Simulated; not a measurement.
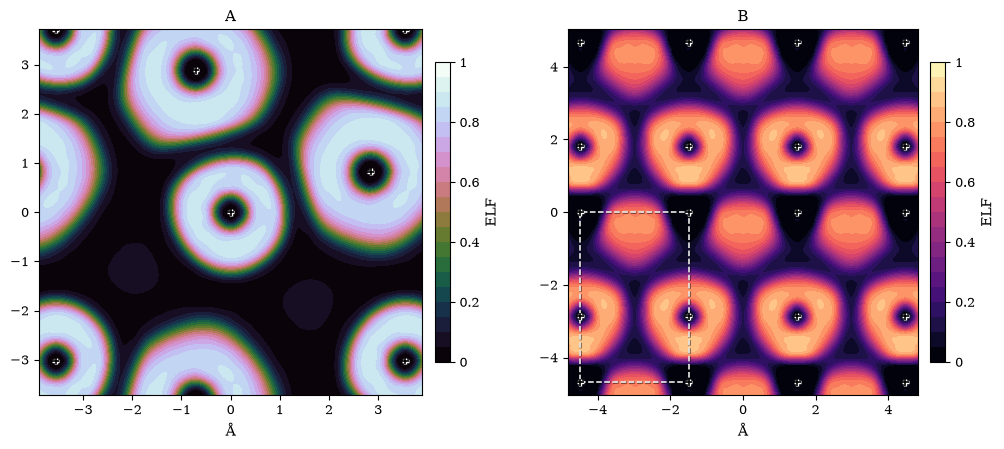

The ELF of 2 systems, each on a plane through atoms (crosses mark nuclei in the plane).

Theory: DFT PBEsol, scalar-relativistic, plane waves, PAW.

System 1: AlN, the (100) plane of the conventional cell. Space group P6₃mc; a generated structure, not necessarily the stable one; computed pressure about 40 GPa in this cell.

```
CELL_PARAMETERS angstrom
2.98035 0.00000 0.00000
-1.49017 2.58106 0.00000
0.00000 0.00000 4.67851
ATOMIC_POSITIONS crystal
Al 0.33333 0.66667 0.99702
Al 0.66667 0.33333 0.49702
N 0.33333 0.66667 0.38498
N 0.66667 0.33333 0.88498
```

System 2: SrZrS3, the (010) plane of the conventional cell. Space group Pnma; a cell that goes back to a database of computed crystals (as listed there, or changed since), not necessarily the ambient phase.

```
Sr Zr S
1.0
     7.10300    0.00000    0.00000
     0.00000    9.75800    0.00000
     0.00000    0.00000    6.73100
Sr Zr S
4 4 12
Cartesian
  0.5716 2.4395 3.1957
  2.9799 7.3185 6.5612
  4.1231 2.4395 0.1698
  6.5314 7.3185 3.5353
  0.0000 0.0000 0.0000
  3.5515 0.0000 3.3655
  3.5515 4.8790 3.3655
  0.0000 4.8790 0.0000
  3.6835 7.3185 2.7130
  6.9710 2.4395 6.0785
  0.1320 7.3185 0.6525
  3.4195 2.4395 4.0180
  2.1539 0.4878 1.2957
  1.3976 9.2702 4.6612
  5.7054 4.3912 2.0698
  4.9491 5.3668 5.4353
  2.1539 4.3912 1.2957
  1.3976 5.3668 4.6612
  5.7054 0.4878 2.0698
  4.9491 9.2702 5.4353
```

Question: Match each panel to its system.

Answer: Panel A is system 2, SrZrS3: the plane holds Sr and S. Sr–S (2.96 Å): the ELF peaks at about 0.85 in the valence shell of S, 0.9 Å from its nucleus, and drops to about 0.10 between the two atoms: an ionic contact with no shared pair. Panel B is system 1, AlN: the plane holds Al and N. Al–N (1.82 Å): the ELF peaks at about 0.90 between the atoms (a polar covalent bond).

Wall time of the runs: PBEsol cell relaxation (4 atoms), 11 s on 2 threads of Intel Xeon Platinum 8259CL (Skylake/Cascade Lake); PBEsol relaxation (20 atoms), 41 s on 8 threads of Intel Xeon Platinum 8488C (Sapphire Rapids). Launch command of the longer: `dft run input.yaml --threads 8 --pin off --max-ram 32768MiB --backend cpu --events-out ev --progress --plain --runs-dir out`. This isn't a like-for-like benchmark. The hosts were shared, so the times are rough. The program was a development build.
